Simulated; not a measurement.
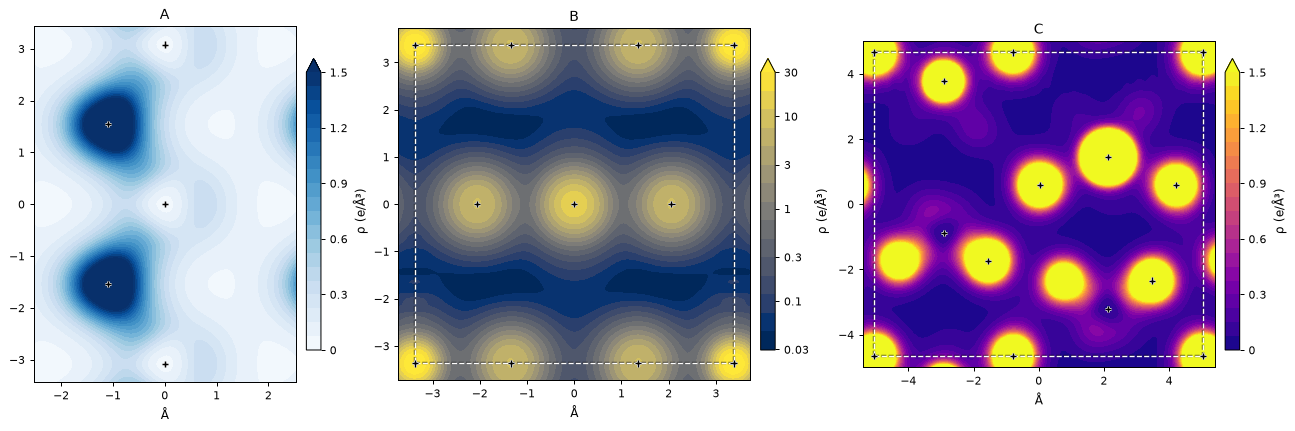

The valence charge density (pseudo) of 3 systems, each on a plane through atoms (crosses mark nuclei in the plane).

Method: DFT PBEsol, scalar-relativistic, plane waves, PAW.

System 1: GaSn₇O₁₆ (cell with a defect), the (001) plane of the calculation cell. Spin-polarised.

```cif
data_structure
_symmetry_space_group_name_H-M 'P 1'
_symmetry_Int_Tables_number 1
_cell_length_a 6.7436
_cell_length_b 6.7436
_cell_length_c 8.0010
_cell_angle_alpha 114.924
_cell_angle_beta 114.924
_cell_angle_gamma 90.000
_cell_volume 292.17
loop_
_atom_site_label
_atom_site_type_symbol
_atom_site_fract_x
_atom_site_fract_y
_atom_site_fract_z
_atom_site_occupancy
Ga1 Ga 0.62500 0.12500 0.25000 1
Sn1 Sn 0.87067 0.37067 0.74134 1
Sn2 Sn 0.12500 0.62500 0.25000 1
Sn3 Sn 0.37933 0.87933 0.75866 1
Sn4 Sn 0.50047 0.50047 0.00094 1
Sn5 Sn 0.74953 0.74953 0.49906 1
Sn6 Sn 0.00186 0.00186 0.00373 1
Sn7 Sn 0.24814 0.24814 0.49627 1
O1 O 0.92532 0.12500 0.25000 1
O2 O 0.18132 0.37452 0.74904 1
O3 O 0.43005 0.62500 0.25000 1
O4 O 0.68228 0.87548 0.75096 1
O5 O 0.32468 0.12500 0.25000 1
O6 O 0.56772 0.37452 0.74904 1
O7 O 0.81995 0.62500 0.25000 1
O8 O 0.06868 0.87548 0.75096 1
O9 O 0.50478 0.19654 0.00956 1
O10 O 0.74522 0.43698 0.49044 1
O11 O 0.99880 0.69156 0.99761 1
O12 O 0.25120 0.94395 0.50239 1
O13 O 0.50478 0.81302 0.00956 1
O14 O 0.74522 0.05346 0.49044 1
O15 O 0.99880 0.30605 0.99761 1
O16 O 0.25120 0.55844 0.50239 1
```

System 2: SiC, the (101) plane of the conventional cell. Space group F-43m; a cell that goes back to a database of computed crystals (as listed there, or changed since), not necessarily the ambient phase.

```
CELL_PARAMETERS angstrom
4.35679 0.00000 0.00000
0.00000 0.00000 -4.35679
0.00000 4.35679 0.00000
ATOMIC_POSITIONS crystal
Si 0.25000 0.75000 0.25000
Si 0.75000 0.75000 0.75000
Si 0.75000 0.25000 0.25000
Si 0.25000 0.25000 0.75000
C 0.50000 0.50000 0.00000
C 0.00000 0.50000 0.50000
C 0.00000 0.00000 0.00000
C 0.50000 0.00000 0.50000
```

System 3: Hf₅GaSi₆O₂₄ (cell with a defect), the (110) plane of the calculation cell. Spin-polarised.

```
CELL_PARAMETERS angstrom
0.00000 -6.58202 0.00000
-6.58202 0.00000 0.00000
3.29101 3.29101 -8.94920
ATOMIC_POSITIONS crystal
Ga 0.33333 0.33333 0.66667
Hf 0.99997 0.99997 0.99994
Hf 0.66670 0.66670 0.33339
Hf 0.08333 0.58333 0.16667
Hf 0.75048 0.25048 0.50096
Hf 0.41619 0.91619 0.83238
Si 0.58333 0.08333 0.16667
Si 0.25149 0.75149 0.50297
Si 0.91518 0.41518 0.83036
Si 0.49924 0.49924 0.99848
Si 0.16743 0.16743 0.33485
Si 0.83333 0.83333 0.66667
O 0.41423 0.22505 0.45011
O 0.07829 0.89404 0.78808
O 0.74573 0.56077 0.12154
O 0.64324 0.95713 0.28649
O 0.31173 0.62357 0.62346
O 0.97662 0.29213 0.95323
O 0.64324 0.32935 0.28649
O 0.31173 0.99988 0.62346
O 0.97662 0.66110 0.95323
O 0.37581 0.56077 0.12154
O 0.03588 0.22505 0.45011
O 0.70979 0.89404 0.78808
O 0.10590 0.29086 0.21179
O 0.77263 0.95688 0.54525
O 0.44161 0.63078 0.88322
O 0.33731 0.02342 0.04685
O 0.00556 0.69005 0.38010
O 0.66678 0.35494 0.70988
O 0.70953 0.02342 0.04685
O 0.37454 0.69005 0.38010
O 0.04309 0.35494 0.70988
O 0.44161 0.25244 0.88322
O 0.10590 0.92094 0.21179
O 0.77263 0.58838 0.54525
```

> Which map belongs to which system?

Panel A is system 2, SiC: the plane holds Si and C. Si–C (1.89 Å): the density is about 0.88 e/Å³ at the midpoint. Panel B is system 1, GaSn₇O₁₆: the plane holds Ga, Sn and O. Ga–O (2.03 Å): the density is about 0.57 e/Å³ at the midpoint. Panel C is system 3, Hf₅GaSi₆O₂₄: the plane holds Ga, Hf, Si and O. Si–O (1.63 Å): the density is about 1.2 e/Å³ at the midpoint.

Wall time of the runs: PBEsol cell relaxation (2 atoms), 1 s; PBEsol relaxation (2 runs, 24 to 36 atoms), 32 to 59 s each. They ran on 8 threads of Arm Neoverse V1 or Arm Neoverse V2. Launch command: `dft run input.yaml --threads 8 --pin off --max-ram 16384MiB --backend cpu --events-out ev --progress --plain --runs-dir out`. The times give a sense of scale, and aren't a controlled comparison. The hosts were shared, and the program was a development build.
